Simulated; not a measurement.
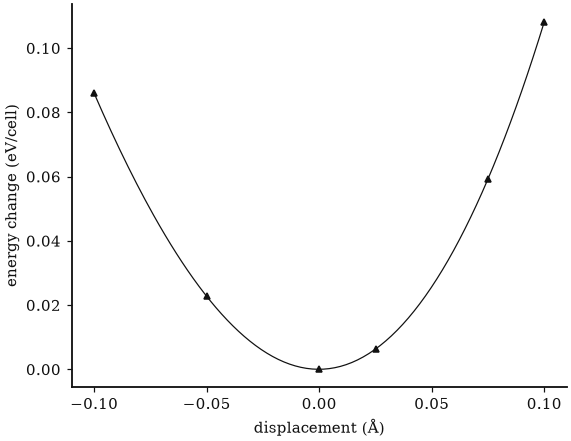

The plot gives the computed energy change against displacement for Ga₂AsP, space group R3m (No. 160).

Structure:
```xyz
4
Lattice="1.9651 1.1346 6.4173 -1.9651 1.1346 6.4173 0.0000 -2.2691 6.4173" Properties=species:S:1:pos:R:3 pbc="T T T"
Ga    0.0000    0.0000   19.2047
Ga    0.0000    0.0000    9.6739
P     0.0000    0.0000   12.0328
As    0.0000    0.0000    2.4052
```

Method: all atoms of one element of a crystal moved along a line, all else fixed, by plane-wave density functional theory with PAW datasets, free energies less that of the undisturbed cell, pressure positive in compression; scalar-relativistic. Level: PBE, no spin polarisation.

wave cutoff 420 eV; k mesh 12×12×12; occupations Gaussian; smearing width 0.05 eV; k shift (0, 0, 0) (mesh steps); start as given; moved element Ga; direction (0, −0.9489, −0.3156) (Cartesian unit vector).

From this curve and the settings, what does the calculation give for the force along the direction (sum over moved atoms), pressure and gap on the k mesh at the same points?

The force along the direction (sum over moved atoms) falls from 1.62 eV/Å at displacement −0.100 Å to −2.28 eV/Å at 0.100 Å, and changes sign near 0.000 Å. The pressure goes from 2.939 GPa at displacement −0.100 Å to 3.027 GPa at 0.100 Å, not monotonically, with a low of 2.665 GPa at 0.000 Å. The gap on the k mesh stays open and runs from 0.690 eV at displacement −0.100 Å to 0.803 eV at 0.100 Å, with its largest value, 0.997 eV, at 0.000 Å.

```tsv
displacement (Å)	force along the direction (sum over moved atoms) (eV/Å)	pressure (GPa)	gap on the k mesh (eV)
-0.100	1.62	2.939	0.690
-0.050	0.88	2.739	0.844
0.000	0.00	2.665	0.997
0.025	-0.51	2.685	0.949
0.075	-1.64	2.861	0.852
0.100	-2.28	3.027	0.803
```

Keep in mind: reference crystal is not relaxed.

Timing: 6 of the runs behind this (PBE single point; inputs of 4 atoms) took 98 s to 3.4 min of wall time each (median 3.2 min), on one thread of Intel Xeon at 2.5 GHz (Skylake/Cascade Lake). Launch command: `dft run input.yaml --threads 1 --pin off --max-ram 2560MiB --backend cpu --events-out ev --progress --plain --runs-dir out`. The hosts were shared, so the times are rough. The program was a development build.
